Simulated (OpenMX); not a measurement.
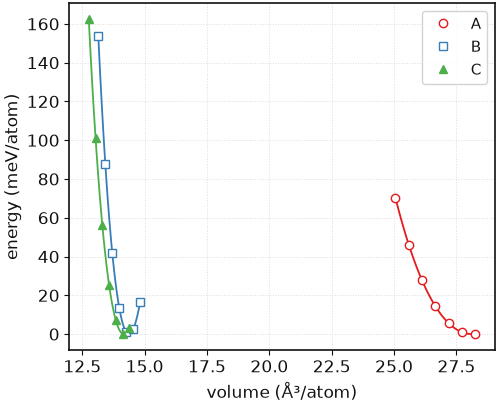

The plot gives the computed energy against volume, with one curve for each element, for Os, Ru and Sb (all in space group P6_3/mmc (No. 194)). The labels are replaced by letters.

Method: DFT in numerical atomic orbitals with pseudopotentials, no spin polarisation; energies at scaled volumes of the given cell, shape and fractions fixed, counted from the fit's minimum, third-order Birch-Murnaghan fit (OpenMX 3.8.5). Level: PBE.

occupations Fermi–Dirac; smearing width 0.05 eV; potentials OpenMX 2013 PBE set.

Which letter stands for which compound?

A: Sb; B: Os; C: Ru.

Note: few d functions beyond semicore (Sb); the atomic fractions, and in a volume scan the shape, are frozen while scaling, which makes layered, chain and framework solids too stiff.

Time and hardware: 21 of the runs behind this (PBE single point; inputs of 2 atoms) took 93 s to 11 min of wall time each (median 1.7 min), on one thread of various Arm Neoverse and Intel Xeon processors. The hosts were shared with other jobs, which can slow a run.
